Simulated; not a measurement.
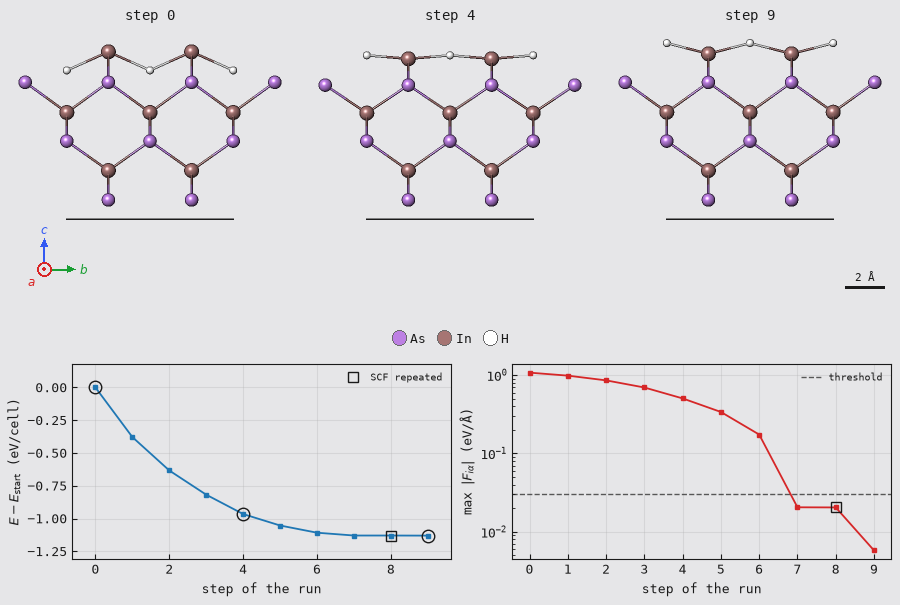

Frames of a constrained relaxation of a slab of composition In3As3H (cut from the F-43m phase), marked on the history of the run. The picture is a ball-and-stick view of the 1 × 2 repeat of the cell, outlined in the plane, without the vacuum, seen along the a axis.

Case: H put at a bridge In-In site. The slab is the (1 0 0) face of InAs with H on it. 3 atoms are held fixed.

Method: DFT PBEsol, scalar-relativistic, plane waves, PAW.

Input
```yaml
crystal:
  lattice:
    - [4.3044884334, 0.0, 0.0]
    - [0.0, 4.3044884334, 0.0]
    - [0.0, 0.0, 26.609332402]
  atoms:
    - { symbol: As, position: [0.0, 0.5, 0.3194368003] }
    - { symbol: In, position: [0.5, 0.5, 0.3766297602] }
    - { symbol: As, position: [0.5, 0.0, 0.4338227201] }
    - { symbol: In, position: [0.0, 0.0, 0.4894380325] }
    - { symbol: As, position: [0.0, 0.5, 0.5482065611] }
    - { symbol: In, position: [0.5, 0.5, 0.6074784776] }
    - { symbol: H, position: [0.5, 1.0, 0.5714009095] }
basis:
  ecutwfc: 420
kpoints:
  mp_grid: { grid: [7, 7, 1] }
hamiltonian:
  xc: pbesol
scf:
  occupations: { method: gaussian, width: 0.1 }
output:
  forces: true
  eigenvalues: true
  write_density: true
  write_potential: true
  elf: true
  volumetric_format: npy
relax:
  adjacent_minimum: "off"
  f_tol: 0.03
  max_steps: 70
  constraints: [{ sites: [0, 1, 2] }]
efield:
  axis: 3
  dipole_correction: true
  ramp_width: 0.04
```

Run as
```bash
dft run input.yaml --threads 2 --pin off --max-ram 5120MiB --backend cpu --events-out ev --progress --plain --runs-dir out
```

Describe the path.

After 8 accepted moves (9 points after the start) the energy has fallen by 1.130 eV per cell of the calculation. The largest force component left free by the constraints goes from 1.1 to 0.0058 eV/Å. 1 step only repeated the SCF at the same geometry. The largest move is that of H7, 1.41 Å along the normal (+c). Largest moves by element: H 1.41 Å, In 0.10 Å. As stays in place. The cell doesn't change. Near-neighbour distances that change, for instance: In6–H7 2.357 → 2.223 Å, As5–In6 2.668 → 2.609 Å, In4–As5 2.660 → 2.649 Å, As3–In4 2.612 → 2.621 Å. Among the angles between lasting bonds that change: In6–As5–In6 107.5° → 111.1°, As5–In6–As5 107.5° → 111.1°. From step 0 to 4: H7 moves most (0.78 Å), energy −0.966 eV per cell of the calculation. From step 4 to 9: H7 moves most (0.63 Å), energy −0.164 eV per cell of the calculation.

Limits of the set-up: the periodic images lie only 4.3 Å apart, so the values are limited by the cell's size.

Timing: the PBEsol relaxation behind this (7 atoms in its input) took 4.1 min of wall time on 2 threads of AMD EPYC 7R43 (Zen 3), with a peak memory of 0.86 GiB. The host was shared with other jobs. The program was a development build.
